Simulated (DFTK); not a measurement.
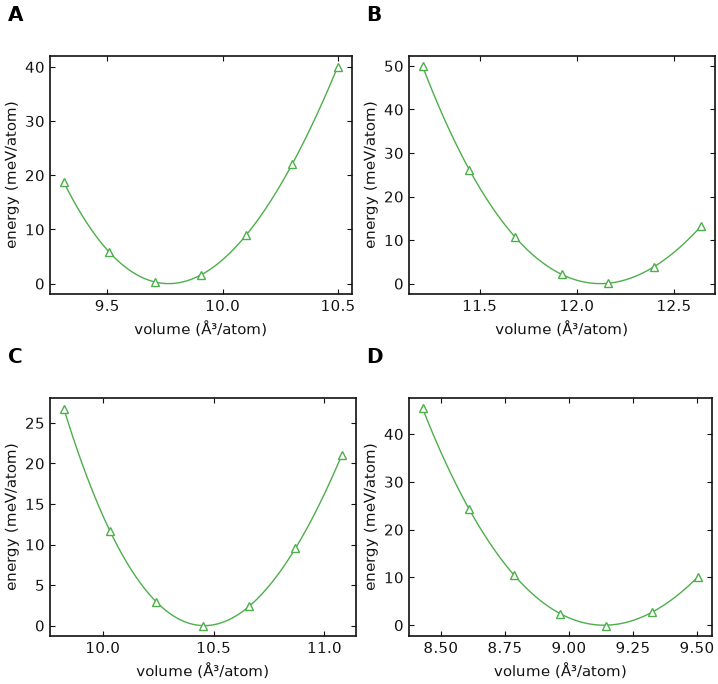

Each panel shows the energy against volume for one of these solids: AlN, P6_3mc (No. 186); BN, P6_3/mmc (No. 194); HfB₂, P6/mmm (No. 191); SnO₂, P4_2/mnm (No. 136).

Method: plane-wave DFT, no spin polarisation; energies at scaled volumes of the given cell, shape and fractions fixed, counted from the fit's minimum, third-order Birch-Murnaghan fit (DFTK 0.8.2). Level: PBEsol.

**Which panel belongs to which solid?**

A is HfB₂ (energy from 0.30 meV/atom to 40.08 meV/atom, V0 9.766 Å³/atom, B0 263 GPa); B is SnO₂ (energy from 0.21 meV/atom to 49.90 meV/atom, V0 12.12 Å³/atom, B0 204 GPa); C is AlN (energy from 0.00 meV/atom to 26.77 meV/atom, V0 10.46 Å³/atom, B0 202 GPa); D is BN (energy from −0.09 meV/atom to 45.37 meV/atom, V0 9.137 Å³/atom, B0 234 GPa).

For AlN, limits of the calculation: the atomic fractions, and in a volume scan the shape, are frozen while scaling, which makes layered, chain and framework solids too stiff.

For BN, limits of the calculation: coarse k mesh; the fit and the printed pressures may not fully agree, or the minimum may lie near the end of the range; the atomic fractions, and in a volume scan the shape, are frozen while scaling, which makes layered, chain and framework solids too stiff.

For HfB₂, limits of the calculation: the atomic fractions, and in a volume scan the shape, are frozen while scaling, which makes layered, chain and framework solids too stiff.

For SnO₂, limits of the calculation: the fit and the printed pressures may not fully agree, or the minimum may lie near the end of the range; the atomic fractions, and in a volume scan the shape, are frozen while scaling, which makes layered, chain and framework solids too stiff.

Run times: 4 timed runs behind this (PBEsol equation of state; inputs of 3 to 6 atoms) took 6 to 49 min of wall time each, on one thread of various AMD EPYC and Intel Xeon processors. Launch command: `julia --threads=1 run.jl`. The hosts were shared, so the times are rough.
